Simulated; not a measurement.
The input:

```
crystal:
  lattice:
    - [3.910869694, 0.0, 0.0]
    - [-1.955434847, 3.3869125059, 0.0]
    - [0.0, 0.0, 5.298709]
  atoms:
    - { symbol: Co, position: [0.0, 0.0, 0.0], spin: 3.0 }
    - { symbol: Co, position: [0.0, 0.0, 0.5], spin: 3.0 }
    - { symbol: Te, position: [0.3333333333, 0.6666666667, 0.25] }
    - { symbol: Te, position: [0.6666666667, 0.3333333333, 0.75] }
basis:
  ecutwfc: 500
kpoints:
  mp_grid: { grid: [12, 12, 8] }
  band_path:
    path:
      - [[0.0, 0.0, 0.0], [0.5, 0.0, 0.0], [0.33333333, 0.33333333, 0.0], [0.0, 0.0, 0.0], [0.0, 0.0, 0.5], [0.5, 0.0, 0.5], [0.33333333, 0.33333333, 0.5], [0.0, 0.0, 0.5]]
      - [[0.5, 0.0, 0.5], [0.5, 0.0, 0.0]]
      - [[0.33333333, 0.33333333, 0.5], [0.33333333, 0.33333333, 0.0]]
    npoints: 14
hamiltonian:
  xc: r2scan
scf:
  occupations: { method: gaussian, width: 0.1 }
output:
  forces: true
  stress: true
  eigenvalues: true
  populations: true
  dos: { projected: true, de: 0.02, nscf_kmesh: { grid: [18, 18, 12] } }
  bader: true
magnetization:
  spin_polarized: true
```

Predict the main features of the density of states.

It is a metal. The density of states at the Fermi level is about 1.9 per eV and cell (mean within 0.25 eV), or 0.49 per atom. By projected weight, the states within 0.3 eV of the Fermi level are Co (60 %) and Te (40 %). At the Fermi level spin up gives about 1.1 and spin down about 0.85 states per eV, a polarisation (up − down)/(up + down) of about 0.1. The two spin channels differ: the cell has a net moment of 2.4 μB, with spin up in the majority.

The run may have settled in a state above the lowest, so this need not be the ground state. The cell is at 8 GPa in this functional.

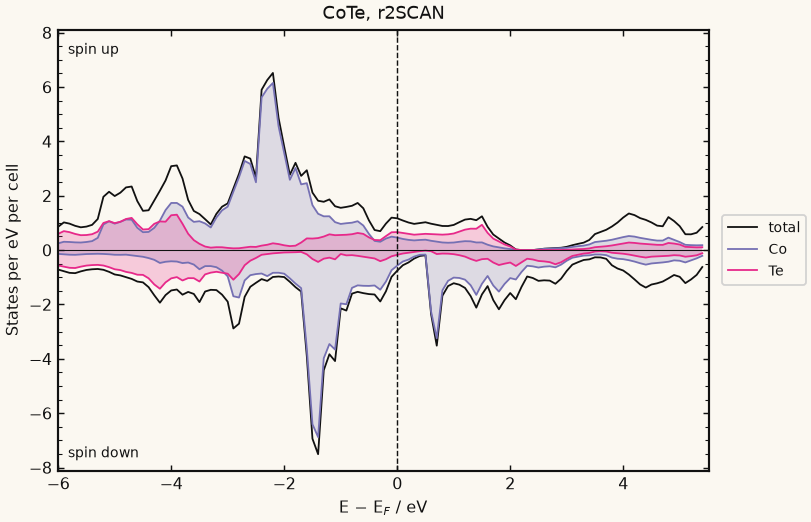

Density of states. Energies are counted from the Fermi level. The partial curves are projected on Löwdin-orthogonalised atomic shells. Spin-down states are drawn negative.

Time and hardware: the r2SCAN single point behind this (4 atoms in its input) took 6.4 min (wall time) on one thread (processor not recorded). The program was a development build.
